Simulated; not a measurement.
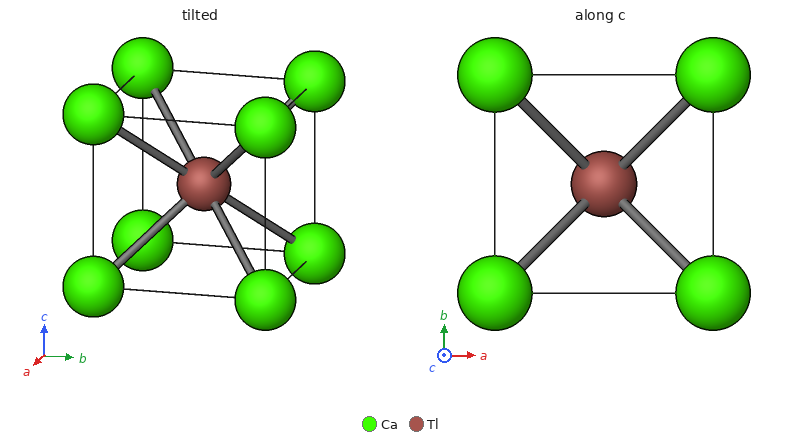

A ball-and-stick rendering, viewed slightly off an axis and along the c axis. The lines enclose the conventional unit cell; boundary atoms appear with their images. Cell: a = 3.90 Å, b = 3.90 Å, c = 3.90 Å, α = 90.00°, β = 90.00°, γ = 90.00°.

It goes back to a structure as deposited in the Crystallography Open Database. Earlier steps of the study may have refined or changed the cell and positions. It went into a calculation with the program.

Question: What can be read from this drawing?

Answer: The solid is CaTl. The atoms follow space group Pm-3m (No. 221); the Bravais lattice is primitive cubic. It belongs to the family called caesium chloride (CsCl, B2) type. The cell has 2 atoms, namely 1 Ca, 1 Tl. Ca is linked to eight Tl in a cubic arrangement at about 3.4 Å. Tl bonds to eight Ca in a cubic arrangement at about 3.4 Å. The bonds build a three-dimensional framework.

Run with an electronic-structure code, DFT PBE, scalar-relativistic, plane waves, PAW and these settings: 420 eV cutoff, a 12×12×12 mesh of k-points, Gaussian smearing of 0.1 eV, no spin polarisation.

Question: Is it conducting or gapped at this level?

Answer: No gap: in this calculation bands cross the Fermi level.

Question: How charged are the atoms, by the Bader scheme?

Answer: Ca +1.26 e; Tl -1.26 e.

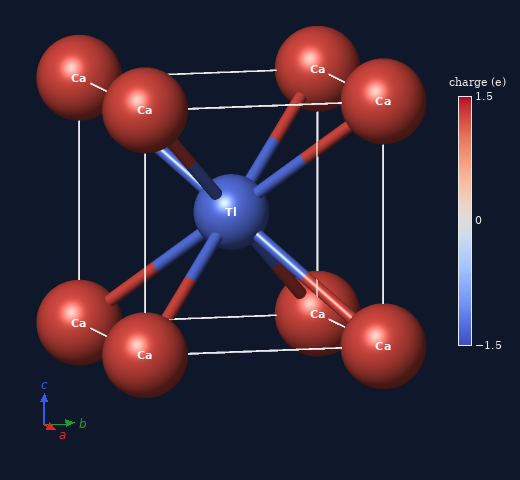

The atoms coloured by those charges. The run's cell of 2 atoms is drawn.

Question: Can this geometry be taken as optimised?

Answer: Yes. All forces vanish to within 0.01 eV/Å. The pressure is 0.0 GPa, close to zero.

Time and hardware: a run of the PBE single point behind this (2 atoms in its input) needed 17 s of wall time on one thread of Arm Neoverse V2. The command was `dft run input.yaml --threads 1 --pin off --max-ram 2560MiB --backend cpu --events-out ev --progress --plain --runs-dir out`. The host was shared, and the program was a development build.
